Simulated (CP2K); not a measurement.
**MgO₂: 6 runs along one coordinate**

System: MgO₂ (R-3m, 3 atoms in the cell).
Method: Kohn-Sham DFT of a periodic cell, PBEsol, GTH-PBE with UZH-TZVP basis, no spin polarisation (CP2K 2026.2).

The 6 runs differ only in the geometry, by an even scaling of the cell at fixed fractional positions. The structure derives from a Materials Project entry.

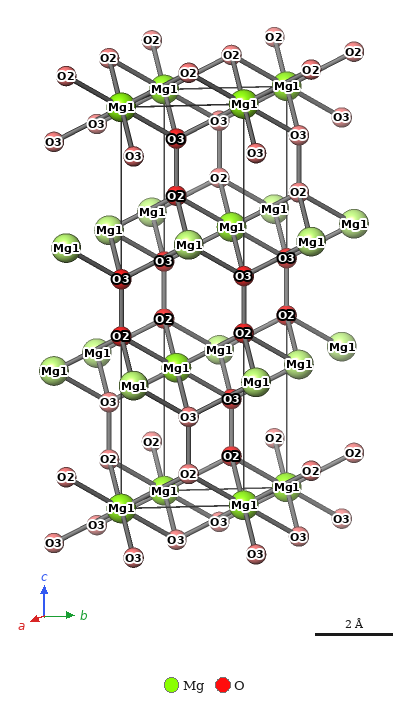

Figure 1. The structure of run 4 (ball-and-stick view of the cell 3 times as large as that of the calculation, set on its symmetry axes, seen slightly off an axis; neighbours outside the cell are drawn fainter; atoms are numbered from 1 in the order of the input). An atom can appear more than once, as a periodic image.

## Input of run 4
```
&GLOBAL
  PROJECT mgo2_eos
  RUN_TYPE ENERGY_FORCE
  PRINT_LEVEL LOW
&END GLOBAL
&FORCE_EVAL
  METHOD QS
  STRESS_TENSOR ANALYTICAL
  &DFT
    BASIS_SET_FILE_NAME BASIS_MOLOPT_UZH
    POTENTIAL_FILE_NAME POTENTIAL_UZH
    WFN_RESTART_FILE_NAME previous-RESTART.kp
    &MGRID
      CUTOFF 1400
      REL_CUTOFF 60
      NGRIDS 5
    &END MGRID
    &QS
      METHOD GPW
      EPS_DEFAULT 1.0E-10
    &END QS
    &KPOINTS
      SCHEME MONKHORST-PACK 10 10 10
      GAMMA_CENTERED T
      SYMMETRY T
      SYMMETRY_BACKEND SPGLIB
    &END KPOINTS
    &SCF
      SCF_GUESS RESTART
      EPS_SCF 1.0E-6
      MAX_SCF 100
      ADDED_MOS 12
      CHOLESKY OFF
      EPS_EIGVAL 1.0E-7
      &DIAGONALIZATION ON
        ALGORITHM STANDARD
      &END DIAGONALIZATION
      &MIXING ON
        METHOD BROYDEN_MIXING
        ALPHA 0.4
        BETA 1.5
        NBUFFER 8
      &END MIXING
      &SMEAR ON
        METHOD FERMI_DIRAC
        ELECTRONIC_TEMPERATURE [K] 580.226
      &END SMEAR
    &END SCF
    &XC
      &XC_FUNCTIONAL
        &GGA_X_PBE_SOL
        &END GGA_X_PBE_SOL
        &GGA_C_PBE_SOL
        &END GGA_C_PBE_SOL
      &END XC_FUNCTIONAL
    &END XC
    &PRINT
      &KPOINTS ON
      &END KPOINTS
      &MULLIKEN ON
      &END MULLIKEN
      &MO ON
        ENERGIES T
        OCCUPATION_NUMBERS T
        &EACH
          QS_SCF 0
        &END EACH
        ADD_LAST NUMERIC
      &END MO
    &END PRINT
  &END DFT
  &SUBSYS
    &CELL
      A 3.9811343533 0.0000000000 0.0000000000
      B 2.6702108782 2.9528637971 0.0000000000
      C 2.6702108781 1.1854397507 2.7044661584
      PERIODIC XYZ
    &END CELL
    &COORD
      SCALED
      Mg  0.0000000000 0.0000000000 0.0000000000
      O   0.5712140000 0.5712140000 0.5712140000
      O   0.4287860000 0.4287860000 0.4287860000
    &END COORD
    &KIND Mg
      BASIS_SET TZVP-MOLOPT-PBE-GTH-q10
      POTENTIAL GTH-PBE-q10
    &END KIND
    &KIND O
      BASIS_SET TZVP-MOLOPT-PBE-GTH-q6
      POTENTIAL GTH-PBE-q6
    &END KIND
    &PRINT
      &ATOMIC_COORDINATES ON
      &END ATOMIC_COORDINATES
      &CELL ON
      &END CELL
      &SYMMETRY ON
      &END SYMMETRY
    &END PRINT
  &END SUBSYS
  &PRINT
    &FORCES ON
    &END FORCES
    &STRESS_TENSOR ON
    &END STRESS_TENSOR
  &END PRINT
&END FORCE_EVAL
```

Command:
```bash
OMP_NUM_THREADS=1 cp2k.psmp -i mgo2_eos.inp -o mgo2_eos.out
```

Run 2 differs from it as follows:
```diff
-      A 3.9811343533 0.0000000000 0.0000000000
-      B 2.6702108782 2.9528637971 0.0000000000
-      C 2.6702108781 1.1854397507 2.7044661584
+      A 3.9014902081 0.0000000000 0.0000000000
+      B 2.6167922684 2.8937906054 0.0000000000
+      C 2.6167922683 1.1617245663 2.6503622584
```

## Results, with one run withheld

| run | volume per atom (Å³) | free energy per atom, from the lowest run given (meV) | pressure (GPa) | gap on the mesh (eV) |
| --- | --- | --- | --- | --- |
| 1 | 9.766 | 11.25 | 7.61 | 2.55 |
| 2 | 9.974 | ? | ? | ? |
| 3 | 10.182 | 0.00 | 1.29 | 2.28 |
| 4 | 10.598 | 3.53 | −3.83 | 2.04 |
| 5 | 10.805 | 10.53 | −6.07 | 1.93 |
| 6 | 11.013 | 19.70 | −8.04 | 1.82 |

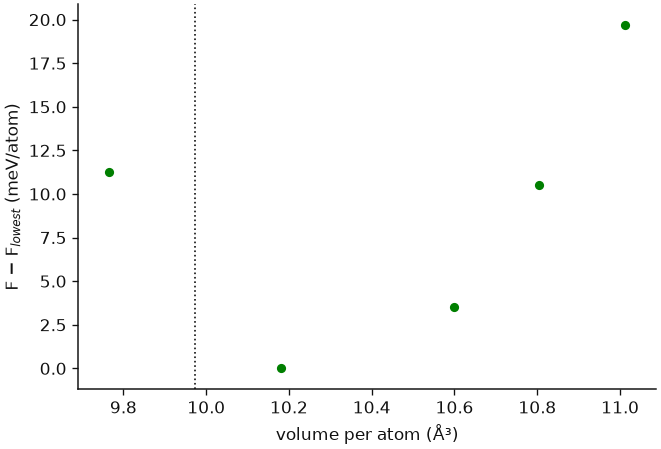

Figure 2. Free energy per atom of the runs given; the dotted line marks run 2.

Estimate the energy of run 2 from the others.

A cubic polynomial in V^(−2/3) (the Birch–Murnaghan form), fitted to the 5 runs given, misses them by at most 0.20 meV per atom. With x = V^(−2/3) − 0.20913 Å⁻², it reads F = 0.91442 − 1082.7 x + 2.2047e+05 x² − 31186 x³ (meV per atom). At run 2 it gives 3.52 meV per atom, and the run itself gives 3.58. The slope of the fit gives a pressure −dF/dV of 4.30 GPa there, and the run prints 4.28 GPa. The fit has its minimum at 10.275 Å³ per atom, where V d²F/dV² gives 137 GPa. Cell shape and fractional positions are held, so this is the stiffness under even scaling; the relaxed bulk modulus wasn't computed. The gap on the mesh goes, without turning, from 2.55 eV in run 1 to 1.82 eV in run 6; run 2 has 2.41 eV. These are gaps of this functional on this mesh, which can miss the band edges; they aren't the measured gap.

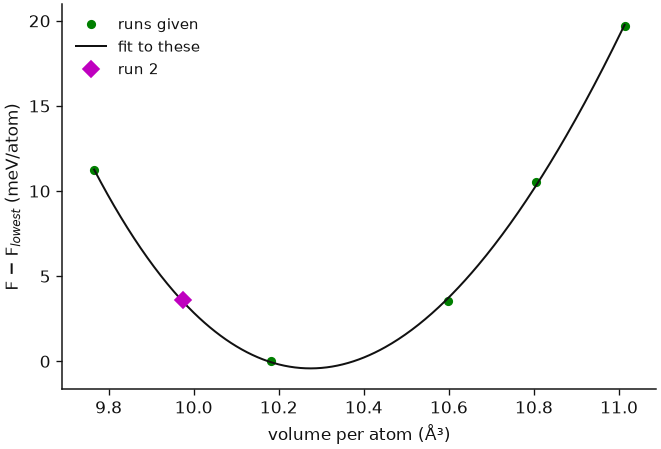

Figure 3. The fit and the withheld run.

## Some lines of the output (run 2)
```
[...]
 CELL| Volume [angstrom^3]:                                            29.922844
 CELL_REF| Volume [angstrom^3]:                                        29.922844
                        Smear method:                                FERMI_DIRAC
  Step     Update method      Time    Convergence         Total energy    Change
  Fermi energy:                                                 0.26120981170923
  Total energy:                                               -95.17291173298217
  Total energy (extrapolated to T->0):                        -95.17291173298214
 MO| E(Fermi):            0.261210 a.u.          7.107880 eV
```

Time and hardware: 6 timed runs behind this (PBEsol single point; inputs of 3 atoms) took 38 to 40 s of wall time each (median 40 s), on one thread of Arm Neoverse V2. The hosts were shared with other jobs, which can slow a run.
